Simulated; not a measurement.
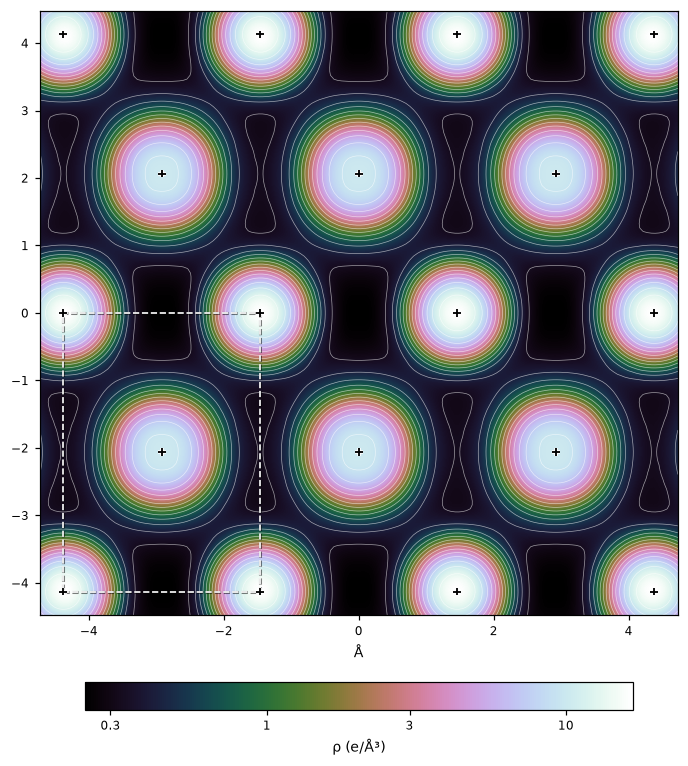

The valence charge density (pseudo) on a plane through atoms (crosses mark nuclei in the plane).

Level of theory: DFT LDA, scalar-relativistic, plane waves, PAW.

Candidates:
A. VRu, a = 2.92 Å, b = 2.92 Å, c = 2.92 Å, α = 90.00°, β = 90.00°, γ = 90.00°. Space group Pm-3m; computed pressure about 10 GPa in this cell; computed without spin polarisation.
B. SiO2, a = 4.95 Å, b = 4.95 Å, c = 6.88 Å, α = 90.00°, β = 90.00°, γ = 90.00°. Space group P4₃2₁2; a cell that goes back to a database of computed crystals (as listed there, or changed since), not necessarily the ambient phase.

Which candidate gave the map?

Candidate A: VRu on the (110) plane of the conventional cell, which holds V and Ru. V–Ru (2.53 Å): ρ at the midpoint is about 0.43 e/Å³.

Time and hardware: of two timed runs behind this (LDA cell relaxation), the shorter took 19 s of wall time and the longer 64 s, on 1 to 2 threads of Arm Neoverse V1 or Intel Xeon 6975P-C (Granite Rapids). Shared hosts; development build.
